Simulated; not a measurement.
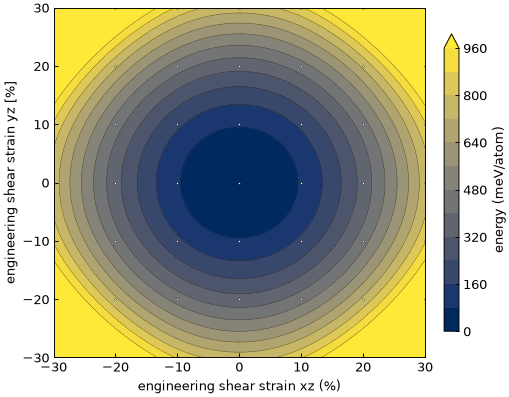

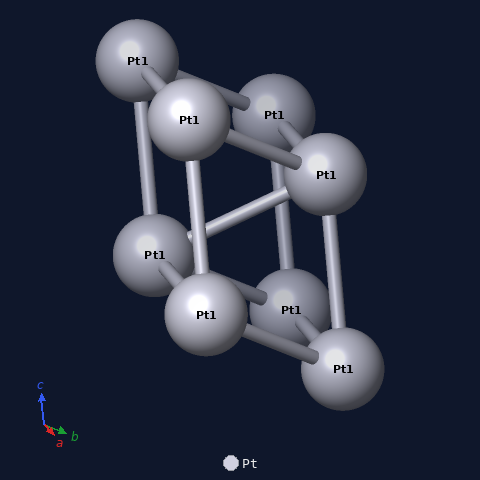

Energy landscape of Pt (Im-3m, No. 229; 1 atom in the cell). The energy is mapped over two homogeneous strains (x, y and z along the cube axes). The first coordinate is: engineering shear strain xz; the second: engineering shear strain yz. Nothing is relaxed (symmetry fixes all fractional coordinates). The grid has 7 × 7 points; 10 points were computed and 39 follow by symmetry. Points are written as (first, second). Energies are in meV/atom, from the lowest grid point. All numbers below come from an electronic-structure code, DFT LDA, scalar-relativistic, plane waves, PAW. Settings: cutoff 420 eV, k-mesh 20×20×20, gaussian smearing 0.15 eV, no spin polarisation.

The picture shows filled contours, dots at the grid points, one colour for all values above the top of the scale. Between grid points the surface is interpolated. The second picture is the structure at the lowest point

### Summarise what can be read from the map.

The lowest grid point is at (0 %, 0 %). It is the only kind of minimum in the scanned range. The highest grid point, (−30 %, −30 %), lies 1868 meV/atom above the lowest. Round the minimum the contours are nearly round: the two directions are equally stiff and uncoupled.

The values on the grid:

| second ↓, first → | −30 | −20 | −10 | 0 | 10 | 20 | 30 |
| --- | --- | --- | --- | --- | --- | --- | --- |
| 30 | 1868 | 1231 | 872 | 764 | 872 | 1231 | 1868 |
| 20 | 1231 | 740 | 448 | 351 | 448 | 740 | 1231 |
| 10 | 872 | 448 | 179 | 89 | 179 | 448 | 872 |
| 0 | 764 | 351 | 89 | 0 | 89 | 351 | 764 |
| −10 | 872 | 448 | 179 | 89 | 179 | 448 | 872 |
| −20 | 1231 | 740 | 448 | 351 | 448 | 740 | 1231 |
| −30 | 1868 | 1231 | 872 | 764 | 872 | 1231 | 1868 |

The input of one point:

```yaml
crystal:
  lattice:
    - [-1.5505813431, 1.5505813431, 1.5505813431]
    - [1.5505813431, -1.5505813431, 1.5505813431]
    - [1.5505813431, 1.5505813431, -1.5505813431]
  atoms:
    - { symbol: Pt, position: [0.0, 0.0, 0.0] }
basis:
  ecutwfc: 420
kpoints:
  mp_grid: { grid: [20, 20, 20] }
hamiltonian:
  xc: lda
  pseudopotentials: { kind: paw, paw: { folder: soft_1 } }
scf:
  occupations: { method: gaussian, width: 0.15 }
output:
  forces: true
  stress: true
  eigenvalues: true
```

The whole map (10 points run) took 8.4 min on 1 thread of Arm Neoverse N1, on a shared host.
